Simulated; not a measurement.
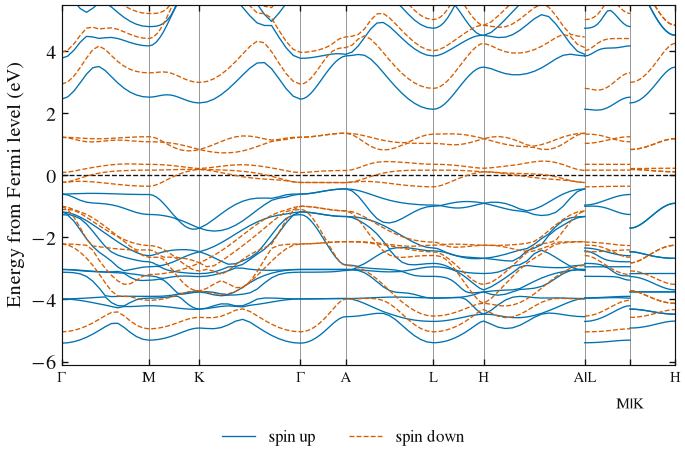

Band structure. Energies are counted from the Fermi level.

> What lattice type does the k path imply?

A hexagonal (primitive) lattice: the path Γ–M–K–Γ–A–L–H–A|L–M|K–H runs through the special points of its Brillouin zone.

System: CdI2-type FeI2, space group P-3m1, 3 atoms in the cell.

Space group P-3m1 (No. 164). a = 4.040 Å, b = 4.040 Å, c = 6.750 Å, α = 90.00°, β = 90.00°, γ = 120.00°
| atom | site | symmetry | x | y | z |
| --- | --- | --- | --- | --- | --- |
| I | 2d | 3m. | 0.6667 | 0.3333 | 0.7500 |
| Fe | 1a | -3m. | 0.0000 | 0.0000 | 0.0000 |

Method: PBEsol, built-in PAW, collinear spin, ferromagnetic start, no spin-orbit coupling, 8×8×4 k mesh, 420 eV cutoff, Fermi-Dirac smearing of 0.05 eV.

> What kind of electronic state is this?

A half-metal: spin-down bands cross the Fermi level, while the spin-up bands leave a gap of 2.54 eV along the path around it. The cell's moment is 4.0 μB, a whole number as a half-metal requires.

> Which levels at H lie nearest to the Fermi level?

At H the nearest levels lie 0.90 eV below and 0.12 eV above the Fermi level.

The run ends ferromagnetic, with 4.00 μB a cell. The cell's inner coordinates are idealised or old. Semilocal functionals often make such compounds metallic where correlation or magnetic order opens a gap, which also shifts bond lengths. Spin-orbit coupling is left out, which matters for I. The magnetic state is the one that this start led to; another may lie lower. The PAW data sets were made with another functional. The cell is at −4 GPa in this functional.

A run of the PBEsol band structure behind this (3 atoms in its input) took 34 s of wall time on 2 threads of Intel Xeon Platinum 8175M (Skylake/Cascade Lake), with a peak memory of 0.64 GiB. Launch command: `dft run input.yaml --threads 2 --pin off --max-ram 5632MiB --backend cpu --events-out ev --progress --plain --runs-dir out`. The host was shared, so the time is rough. The program was a development build.
